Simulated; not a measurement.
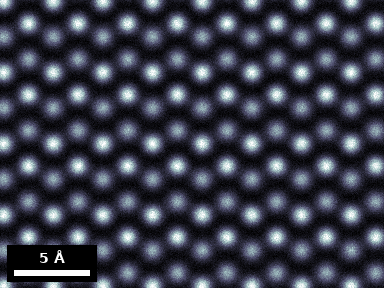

iDPC-like image of a crystal. Simulated as the projected potential of neutral atoms (B = 0.5 Å²) blurred by a 0.79 Å probe, the thin-sample limit of integrated differential phase contrast. Shot noise was added.

### Measure the repeat of the pattern.

The pattern repeats on a rectangular net of 3.3 × 4.7 Å.

### Which plane group does this projection have?

p2mg: mirror lines in one direction, glide lines across them, twofold points on the glide lines.

### How many columns does the smallest repeating cell hold, and how many levels of brightness?

4 columns in the primitive cell of 15.4 Å², with 2 levels of brightness (about 100, 65 % of the brightest, counted from the darkest point).

The crystal is SiNi (Pmmn, No. 59) seen along [100]. Atomic positions: the input geometry of a calculation.

Time and hardware: the run behind this (4 atoms in its input) needed 6.3 s on 2 threads (processor not recorded). The program was a development build.
